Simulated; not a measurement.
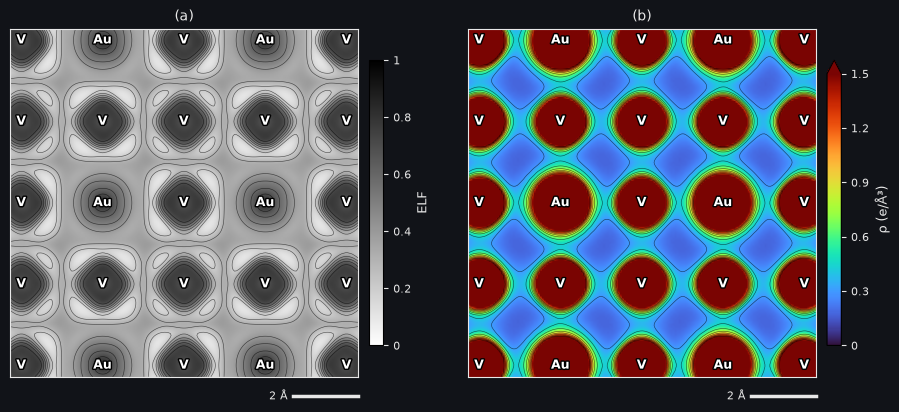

V₃Au. (a) electron localisation function; (b) valence electron density on the (010) plane of the conventional cell.

Space group Im-3m; computed without spin polarisation.

Theory: DFT PBEsol, scalar-relativistic, plane waves, PAW.

The density is the valence pseudo-density of a PAW calculation; it isn't the true density close to the nuclei.

```cif
data_structure
_symmetry_space_group_name_H-M 'P 1'
_symmetry_Int_Tables_number 1
_cell_length_a 5.0017
_cell_length_b 5.0017
_cell_length_c 5.0017
_cell_angle_alpha 90.000
_cell_angle_beta 90.000
_cell_angle_gamma 90.000
_cell_volume 125.12
loop_
_atom_site_label
_atom_site_type_symbol
_atom_site_fract_x
_atom_site_fract_y
_atom_site_fract_z
_atom_site_occupancy
V1 V 0.50000 0.00000 0.00000 1
V2 V 0.00000 0.50000 0.50000 1
V3 V 0.00000 0.50000 0.00000 1
V4 V 0.50000 0.00000 0.50000 1
V5 V 0.00000 0.00000 0.50000 1
V6 V 0.50000 0.50000 0.00000 1
Au1 Au 0.00000 0.00000 0.00000 1
Au2 Au 0.50000 0.50000 0.50000 1
```

**Interpret the plot.**

The section cuts through V and Au sites.
V–V (2.50 Å): ρ at the midpoint is about 0.37 e/Å³; the ELF is about 0.30 at the midpoint.
V–Au (2.50 Å): ρ is about 0.47 e/Å³ halfway; the ELF is about 0.30 at the midpoint.
Between the atoms the lowest density in this plane is 0.18 e/Å³.
The features right at V and Au lie inside the PAW spheres, where the map follows smoothed inner orbitals and isn't to be read closely.

**Does the calculation give a band gap?**

It has no gap at the Fermi level in this calculation.

The PBEsol cell relaxation behind this (4 atoms in its input) needed 19 s of wall time on one thread of Arm Neoverse V1, with a peak memory of 0.43 GiB. The command was `dft run input.yaml --threads 1 --pin off --max-ram 2560MiB --backend cpu --events-out ev --progress --plain --runs-dir out`. The host was shared, and the program was a development build.
